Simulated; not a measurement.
Cell and atoms:

```xyz
4
Lattice="3.9701 0.0000 0.0000 0.0000 3.9701 0.0000 0.0000 0.0000 3.9701" Properties=species:S:1:pos:R:3 pbc="T T T"
Pt    0.0000    0.0000    0.0000
Pt    0.0000    1.9851    1.9851
Pt    1.9851    0.0000    1.9851
Pt    1.9851    1.9851    0.0000
```

Q: Say what kind of structure these coordinates give.

A: The element is platinum. It is face-centred cubic, space group Fm-3m (No. 225). It adopts the structure known as face-centred cubic (Cu type). The cell holds four atoms. The coordination shell of Pt holds twelve Pt in a cuboctahedral arrangement at 2.81 Å. The bonds build a three-dimensional framework.

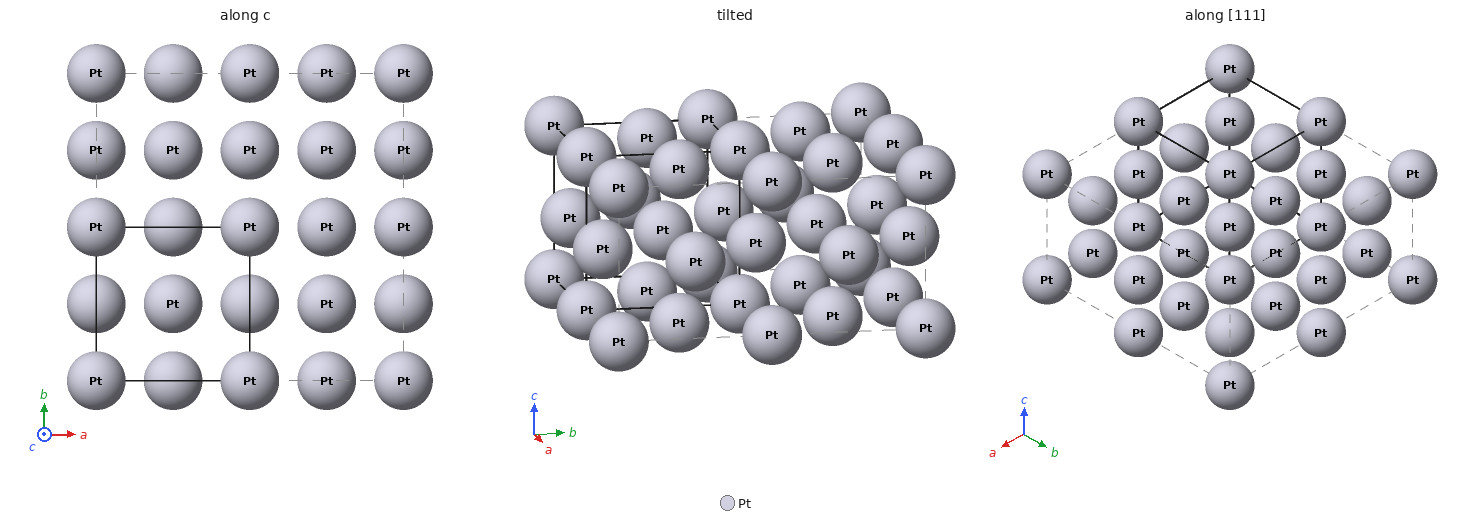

Spheres-only drawing of the structure, looking along the c axis, slightly off an axis and along [111]. The solid box is one conventional unit cell, and 2×2×1 cells are shown.

It goes back to a structure based on an entry of the Crystallography Open Database. Earlier steps of the study, as a rule a relaxation of our own, may have changed the cell and positions, so they can lie some per cent off the listed ones. The program was used for an electronic-structure calculation on it.

Timing: a run of the PBE single point behind this needed 6.4 s of wall time on one thread of virtual AMD Turin (Zen 5), with a peak memory of 0.43 GiB. Command: `dft run input.yaml --threads 1 --pin off --max-ram 2560MiB --backend cpu --events-out ev --progress --plain --runs-dir out`. The host was shared, and the program was a development build.
